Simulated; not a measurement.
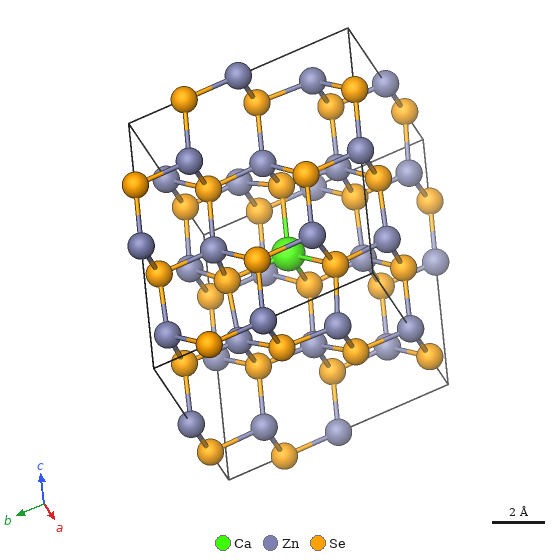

Drawn in the ball-and-stick manner and seen from a general direction. Thin lines show the supercell, with boundary atoms drawn in all their periodic places. The host is ZnSe, in a cell of 32 sites, and the cell is neutral.

Where does the cell differ from the host, and how?

Answer. Calcium on a zinc site (a substitutional impurity). It is bonded to four Se in a tetrahedral arrangement at about 2.7 Å.

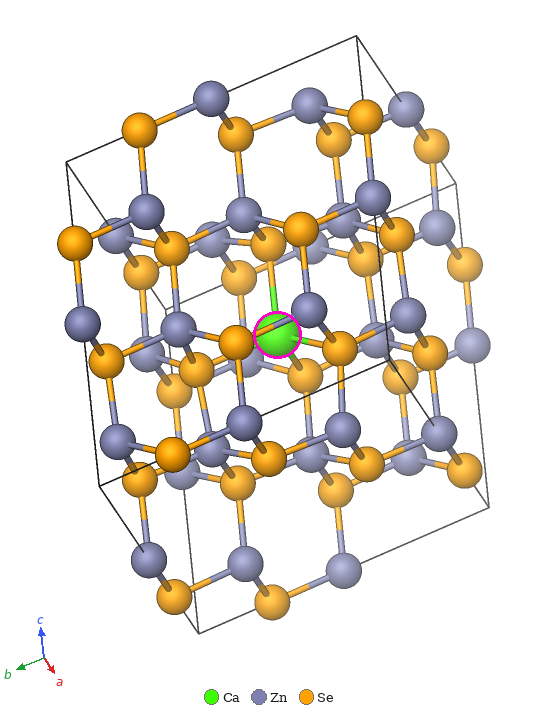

The same cell with a ring at the defect's site.

The atoms were relaxed in the host's cell with DFT PBEsol, scalar-relativistic, plane waves, PAW.

Time and hardware: the PBEsol relaxation behind this took 52 s of wall time on 8 threads of Arm Neoverse V1. Shared machine; development build.
